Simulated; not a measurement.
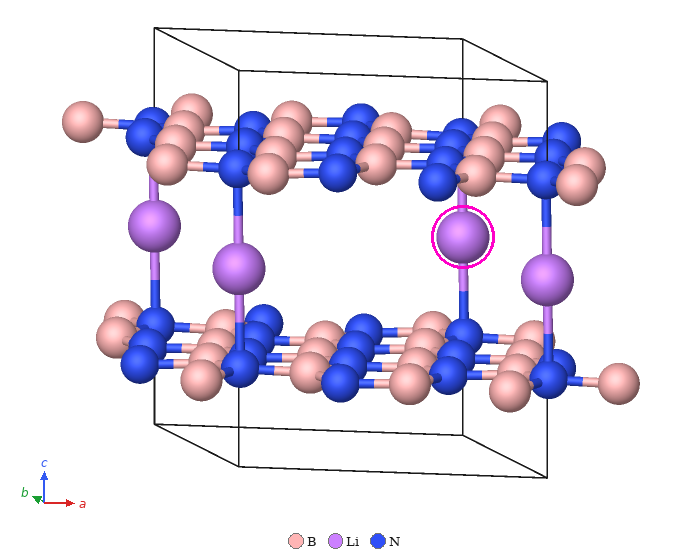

Shown here is a ball-and-stick view of the crystal, taken slightly off an axis. The outline marks the simulation cell. Atoms just outside the outline that bond to atoms inside are added.

The lattice constants are a = 6.647 Å, b = 6.647 Å, c = 8.343 Å, α = 90.00°, β = 90.00°, γ = 120.00°.

The composition is LiB$_{14}$N$_{14}$.

Which atoms are bonded to B?

Three N in a trigonal planar arrangement at about 1.4 Å.

Which atom does the ring mark, and what are its neighbours?

It is the only lithium atom in the cell, bonded to two N in a linear arrangement at about 2.1 Å.

How far does the bonding extend?

The contacts within bonding distance build LiB14N14 layers parallel to (001).

The structure was taken from a structure listed in the Materials Project, repeated into a supercell with a point defect put in. Later steps of the study changed the cell or its atoms. A calculation with the program used it as input.

A run of the PBE path search behind this (29 atoms in its input) took 1.9 min (wall time) on 4 threads of AMD EPYC 9R14 (Zen 4), with a peak memory of 1.8 GiB. The host was shared with other jobs. The program was a development build.
